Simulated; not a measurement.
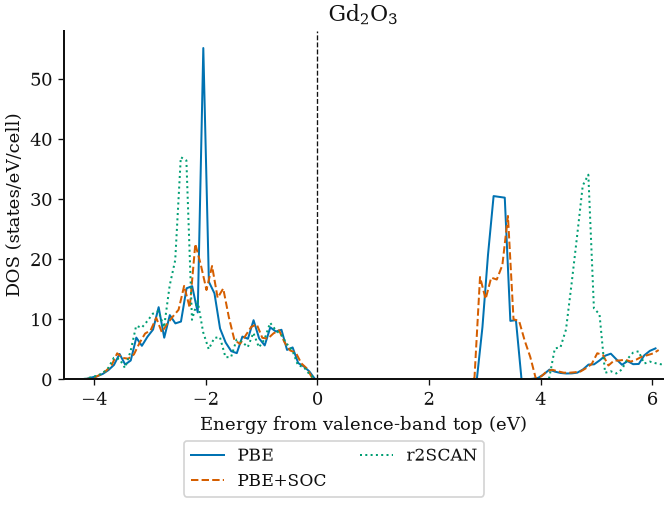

Total densities of states of Gd₂O₃, space group P-3m1 (No. 164), 5 atoms in the cell, by three methods on the same cell. Each is counted from its own valence-band top.

> How do the methods compare?

PBE gives a gap of 2.91 eV, PBE+SOC gives a gap of 2.83 eV and r2SCAN gives a gap of 4.11 eV. In the window shown, the tallest filled peak lies at −2.0 eV in PBE, −2.2 eV in PBE+SOC and −2.4 eV in r2SCAN.

Settings. PBE: DFT PBE, scalar-relativistic, plane waves, PAW, spin-polarised, 6×6×4 k mesh, 420 eV cutoff. PBE+SOC: DFT PBE, spin-orbit coupling, plane waves, PAW, 6×6×4 k mesh, 420 eV cutoff, Gaussian smearing of 0.02 eV. r2SCAN: DFT r2SCAN, scalar-relativistic, plane waves, PAW, spin-polarised, 6×6×4 k mesh, 500 eV cutoff, Gaussian smearing of 0.02 eV.

Cost: 3 timed runs behind this (inputs of 5 atoms) took 35 to 63 s of wall time each, on one thread of AMD EPYC 9R45 (Zen 5). The hosts were shared with other jobs. The program was a development build.
